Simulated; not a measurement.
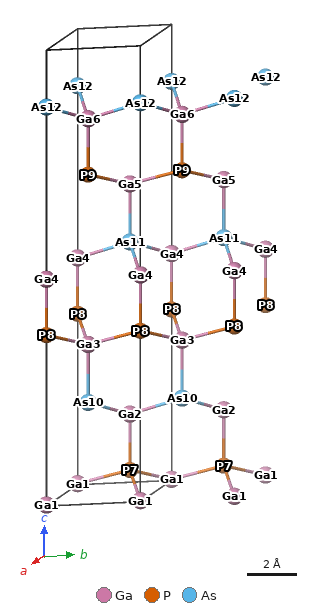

This is a crystal of Ga2AsP (set up in R3m). Style: ball-and-stick. Shown: the cell of the calculation, repeated 1 × 2 × 1 with one cell outlined, slightly off an axis.

The calculation used an electronic-structure code, DFT r2SCAN, scalar-relativistic, plane waves, PAW. (plane-wave cutoff 500 eV; k-point mesh 12 × 12 × 2; occupations gaussian; smearing width 0.02 eV; no spin polarisation)

Now this is done to it. Strain along c alone, −3.0 %, is applied. The other axes are held and the atoms relaxed.

The input:
```yaml
crystal:
  lattice:
    - [3.929657803, 0.0, 0.0]
    - [-1.9648289015, 3.4031834855, 0.0]
    - [0.0, 0.0, 18.6836595909]
  atoms:
    - { symbol: Ga, position: [0.0, 0.0, 0.0027415047] }
    - { symbol: Ga, position: [0.3333333333, 0.6666666667, 0.1645522601] }
    - { symbol: Ga, position: [0.6666666667, 0.3333333333, 0.3360748381] }
    - { symbol: Ga, position: [0.0, 0.0, 0.4978855935] }
    - { symbol: Ga, position: [0.3333333333, 0.6666666667, 0.6694081714] }
    - { symbol: Ga, position: [0.6666666667, 0.3333333333, 0.8312189268] }
    - { symbol: P, position: [0.3333333333, 0.6666666667, 0.0411983534] }
    - { symbol: P, position: [0.0, 0.0, 0.3745316867] }
    - { symbol: P, position: [0.6666666667, 0.3333333333, 0.7078650201] }
    - { symbol: As, position: [0.6666666667, 0.3333333333, 0.2081745584] }
    - { symbol: As, position: [0.3333333333, 0.6666666667, 0.5415078917] }
    - { symbol: As, position: [0.0, 0.0, 0.8748412251] }
basis:
  ecutwfc: 500
kpoints:
  mp_grid: { grid: [12, 12, 2] }
hamiltonian:
  xc: r2scan
scf:
  occupations: { method: gaussian, width: 0.02 }
output:
  forces: true
  stress: true
  eigenvalues: true
relax:
  adjacent_minimum: "off"
  f_tol: 0.008
  max_steps: 40
```

Command:
```bash
dft run input.yaml --threads 1 --pin off --max-ram 2560MiB --backend cpu --events-out ev --progress --plain --runs-dir out
```

**Predict the response.**

Energy change: +10.6 meV per atom. The pressure goes from 0.0 to 2.6 GPa. The principal stresses (compression positive) are 5.4 GPa along c and 1.2 GPa across it. The gap on the k-mesh: 1.46 eV before, 1.27 eV after. The volume changes by −3.0 %, with a = b unchanged at 3.930 Å, c 19.262 → 18.684 Å (−3.0 %). The largest moves relative to the cell, 0.016 Å, are those of P7, P8 and P9. P9 goes along −c. By element the largest moves are P 0.016 Å, Ga 0.015 Å, As 0.013 Å. Some distances before and after: As–Ga 2.451 → 2.405 Å, Ga–P 2.361 → 2.320 Å, As–Ga 2.424 → 2.406 Å, Ga–P 2.391 → 2.375 Å. The space group stays R3m (No. 160).

The changed structure in the same view:

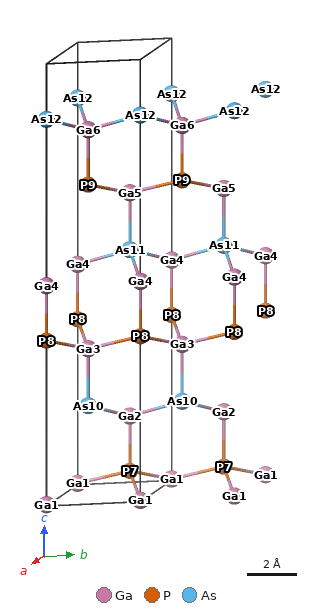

Wall-clock times with 12 atoms in the input, where recorded: r2SCAN single point, 2.7 min on one thread of Arm Neoverse V1; r2SCAN relaxation, 3 min on one thread of AMD EPYC 9R45 (Zen 5). This isn't a like-for-like benchmark. The hosts were shared, and the program was a development build.
